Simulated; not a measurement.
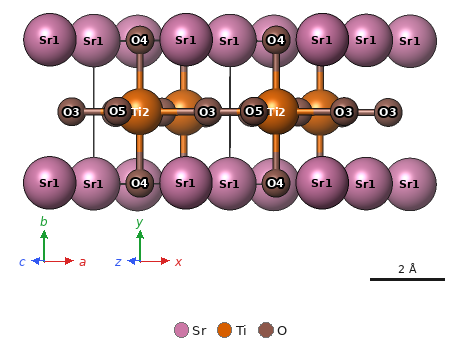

A scan of solid SrTiO3 (Pm-3m): the cell is strained along x and oppositely along y, with the atoms kept at their fractional coordinates. x, y and z are the Cartesian axes of the input. The picture shows the reference cell. The picture is a ball-and-stick view of the cell of the calculation, repeated 2 × 1 × 2 with one cell outlined, seen along the c axis, with a slight tilt.

The calculation used DFT PBEsol, scalar-relativistic, plane waves, PAW. Set-up: plane-wave cutoff 420 eV; k-point mesh 8 × 8 × 8; occupations gaussian; smearing width 0.05 eV; no spin polarisation. Energies (free energies at the smearing named) are counted from the relaxed crystal.

```
CELL_PARAMETERS angstrom
3.89112 0.00000 0.00000
0.00000 3.89112 0.00000
0.00000 0.00000 3.89112
ATOMIC_POSITIONS crystal
Sr 0.00000 0.00000 0.00000
Ti 0.50000 0.50000 0.50000
O 0.00000 0.50000 0.50000
O 0.50000 0.00000 0.50000
O 0.50000 0.50000 0.00000
```

Predict the energy profile (the strain: −0.1000, −0.0750, −0.0500, −0.0250, 0.0000, 0.0125, 0.0250, 0.0375, 0.0500, 0.0625, 0.0750, 0.0875, 0.1000).

| strain | ΔE (meV/atom) |
| --- | --- |
| −0.1000 | 206.8 |
| −0.0750 | 110.0 |
| −0.0500 | 46.9 |
| −0.0250 | 11.4 |
| 0.0000 | 0.0 |
| 0.0125 | 2.9 |
| 0.0250 | 11.4 |
| 0.0375 | 26.0 |
| 0.0500 | 46.9 |
| 0.0625 | 74.7 |
| 0.0750 | 110.0 |
| 0.0875 | 153.7 |
| 0.1000 | 206.8 |

Points that are alike by symmetry were computed once.

Of the computed points the lowest is at the strain 0.00, 0.0 meV/atom. The end points stand at 206.8 meV/atom (−0.10) and 206.8 meV/atom (0.10). The curvature at zero strain, (1/V) d²E/dε², is about 500 GPa; it is C₁₁ + C₂₂ − 2C₁₂ with clamped ions. The distortion takes the space group from Pm-3m to Pmmm. At the strain −0.10 the cell of the drawing goes a 3.891 → 3.502 Å, b 3.891 → 4.280 Å.

The computed profile (hollow markers are points alike by symmetry):

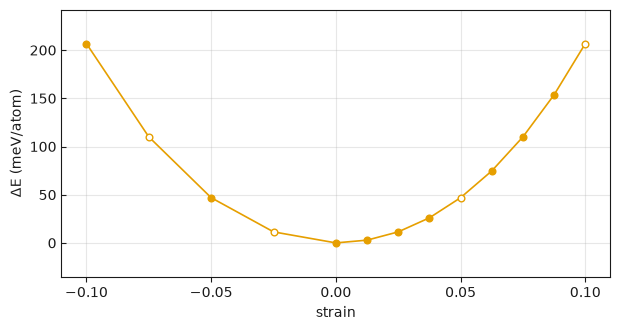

Run times: 9 of the runs behind this (PBEsol single point; inputs of 5 atoms) took 4.3 to 17 s of wall time each (median 14 s), on one thread of Arm Neoverse V1. Launch command: `dft run input.yaml --threads 1 --pin off --max-ram 2560MiB --backend cpu --events-out ev --progress --plain --runs-dir out`. The hosts were shared, so the times are rough. The program was a development build.
